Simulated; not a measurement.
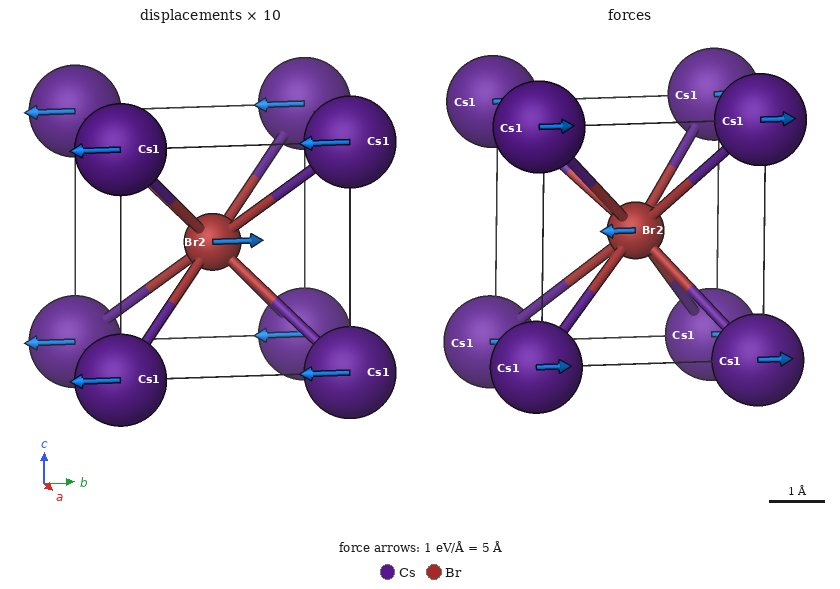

Left: a symmetric starting cell of CsBr, with blue arrows for the displacements applied to it (without the part that the change of the cell carries along). Right: the displaced structure with the computed forces. Besides, the cell is strained by +9.8 % along [2 0 3], −2.7 % along [3 0 −2], −3.5 % along b (volume +3.1 %). The picture is a ball-and-stick view of the cell of the calculation, seen slightly off an axis.

Computed with DFT PBEsol, scalar-relativistic, plane waves, PAW. (plane-wave cutoff 420 eV; k-point mesh 6 × 6 × 6; occupations gaussian; smearing width 0.02 eV; no spin polarisation)

Question: Describe the distortion and the response.

Answer: Atoms are displaced by 0.10 Å relative to the cell: Br2 0.10 Å along +b, Cs1 0.10 Å along −b. No relaxation follows. The starting cell wasn't computed here and needn't be at equilibrium, so the pressure needn't be due to the change alone. The pressure is −0.4 GPa (not all of it need come from the change, since the unchanged cell can be under pressure at this level too). The principal stresses (compression positive) are 0.6 GPa along b, −0.1 GPa along [3 0 −2], −1.7 GPa along [2 0 3]. The largest forces, 0.14 eV/Å, act on Cs1 and Br2; on Br2 it points along −b. The forces point straight back along the displacements (cosine −1.00). Some distances before and after: Br–Cs 3.712 → 3.501 to 4.018 Å. The space group (tolerance 0.01 Å) goes from Pm-3m (No. 221) to P2 (No. 3).

Cost: the PBEsol single point behind this (2 atoms in its input) took 19 s (wall time) on one thread (processor not recorded). Command: `dft run input.yaml --threads 1 --pin off --max-ram 1331MiB --backend cpu --events-out ev --progress --plain --runs-dir out`. The program was a development build.
